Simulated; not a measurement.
System: SrB6, space group Pm-3m, 7 atoms in the cell.

```cif
data_structure
_symmetry_space_group_name_H-M 'Pm-3m'
_symmetry_Int_Tables_number 221
_cell_length_a 4.1900
_cell_length_b 4.1900
_cell_length_c 4.1900
_cell_angle_alpha 90.000
_cell_angle_beta 90.000
_cell_angle_gamma 90.000
_cell_volume 73.56
loop_
_atom_site_label
_atom_site_type_symbol
_atom_site_symmetry_multiplicity
_atom_site_Wyckoff_symbol
_atom_site_fract_x
_atom_site_fract_y
_atom_site_fract_z
_atom_site_occupancy
Sr1 Sr 1 a 0.00000 0.00000 0.00000 1
B1 B 6 f 0.50000 0.79300 0.50000 1
```

Computed with an electronic-structure code: r2SCAN, built-in PAW, no spin polarisation, no spin-orbit coupling, 6×6×6 k mesh, 500 eV cutoff, Fermi-Dirac smearing of 0.05 eV.

What will the band structure look like? The path is Γ–X–M–Γ–R–X|M–R.

A semiconductor. The gap along this path is 0.27 eV and direct: both edges lie at X. The top valence level at X is a single band, not degenerate (spin aside).

The PAW data sets were made with another functional. LDA, GGA and most meta-GGA functionals understate gaps.

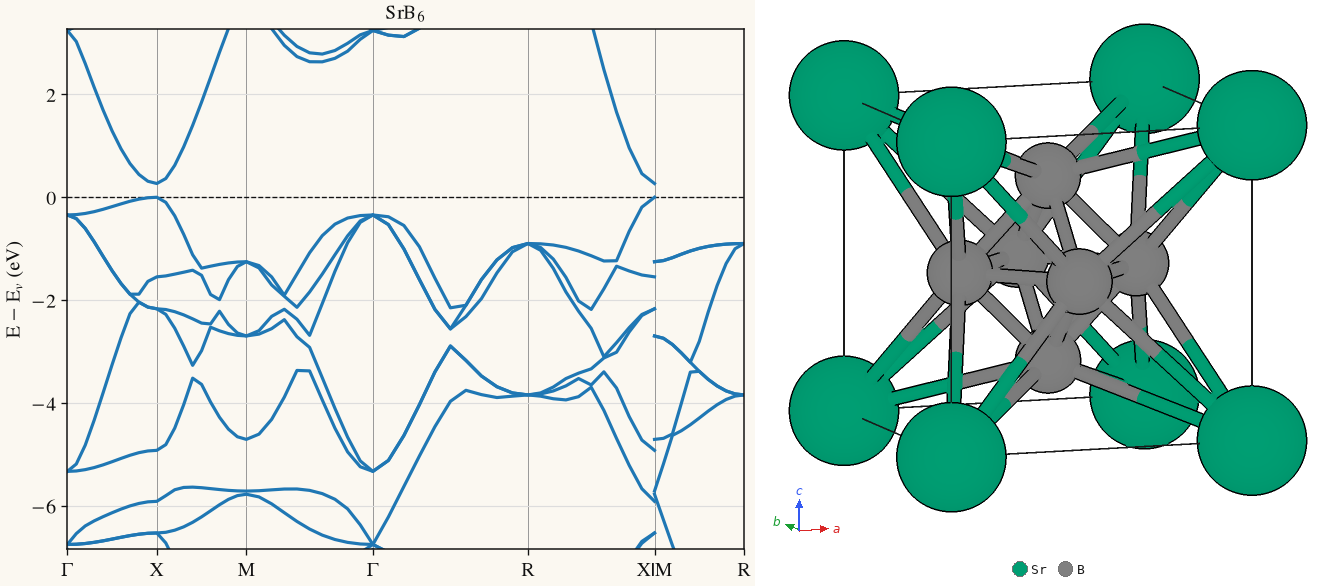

Band structure, beside the structure. Energies are counted from the top of the valence band.

The r2SCAN band structure behind this (7 atoms in its input) took 2.9 s of wall time on 4 threads of AMD EPYC 7R43 (Zen 3), with a peak memory of 0.54 GiB. The command was `dft run input.yaml --threads 4 --pin off --max-ram 11264MiB --backend cpu --events-out ev --progress --plain --runs-dir out`. The host was shared, so the time is rough. The program was a development build.
